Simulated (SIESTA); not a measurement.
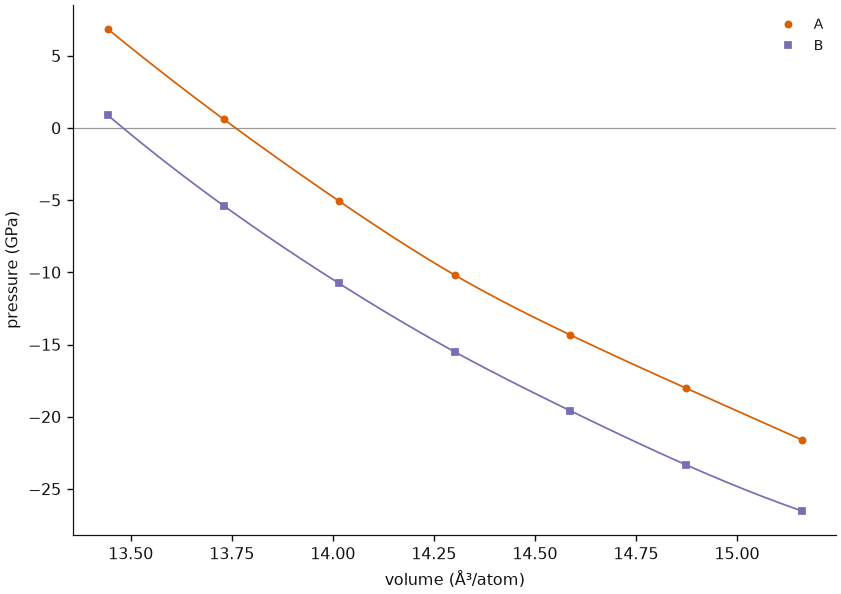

Plotted: pressure against volume, with one curve for each functional, for Rh (space group P6_3/mmc). The labels are replaced by letters. In alphabetical order the cases are: LDA; PBEsol.

Computed with SIESTA 5.4.2: DFT in numerical atomic orbitals with pseudopotentials, no spin polarisation; energies at scaled volumes of the given cell, shape and fractions fixed, counted from the fit's minimum, third-order Birch-Murnaghan fit. All runs: no spin polarisation.

```
       setting                                                                     value
        k mesh                                                                   11×11×6
   occupations                                                               Fermi–Dirac
smearing width                                                                   0.05 eV
    potentials  PseudoDojo 0.4 standard, converted to PSML, two zetas on semicore shells
```

> Which letter stands for which functional?

A: PBEsol; B: LDA.

Note: the fit and the printed pressures may not fully agree, or the minimum may lie near the end of the range (LDA); mulliken charges mean little with such far-reaching orbitals; the atomic fractions, and in a volume scan the shape, are frozen while scaling, which makes layered, chain and framework solids too stiff.

Wall-clock times with 2 atoms in the input: LDA single point (7 runs), 31 to 43 s each; PBEsol single point (7 runs), 79 s to 2.4 min each; LDA equation of state, 4.3 min; PBEsol equation of state, 13 min. They ran on one thread of AMD EPYC 9R45 (Zen 5) or Intel Xeon Platinum 8488C (Sapphire Rapids). The times give a sense of scale, and aren't a controlled comparison. The hosts were shared, so the times are rough.
